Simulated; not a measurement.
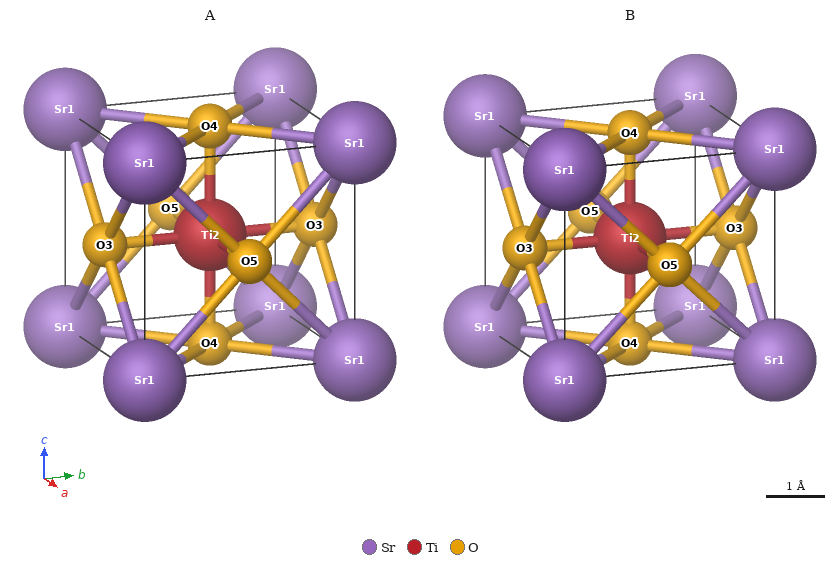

Two geometries of solid SrTiO$_{3}$ (set up in Pm-3m): one is the relaxed structure, the other was perturbed away from it. A ball-and-stick model of the cell of the calculation, seen slightly off an axis.

These are results of an electronic-structure code, DFT r2SCAN+U, scalar-relativistic, plane waves, PAW, not measurements. Settings: plane-wave cutoff 500 eV; k-point mesh 6 × 6 × 6; occupations gaussian; smearing width 0.02 eV; U Ti 4.0 eV; no spin polarisation.

Q: Which one is perturbed?

A: Structure B is the perturbed one. Strain along c alone, −3.0 %, is applied. Symmetry leaves the atoms no freedom, so this is a single point. It costs 13.1 meV per atom. The pressure goes from 0.0 to 6.4 GPa. The principal stresses (compression positive) are 12.2 GPa along c and 3.5 GPa across it. All forces vanish by symmetry. Near-neighbour distances before and after: O–Ti 1.959 → 1.900 to 1.959 Å, O–Sr 2.770 → 2.729 to 2.770 Å. The space group (tolerance 0.01 Å) goes from Pm-3m (No. 221) to P4/mmm (No. 123).

Timing: of two of the runs behind this (r2SCAN+U single point; inputs of 5 atoms), the shorter took 7.3 s of wall time and the longer 30 s, on one thread of Intel Xeon Platinum 8259CL (Skylake/Cascade Lake) or Intel Xeon at 2.5 GHz (Skylake/Cascade Lake). The hosts were shared with other jobs. The program was a development build.
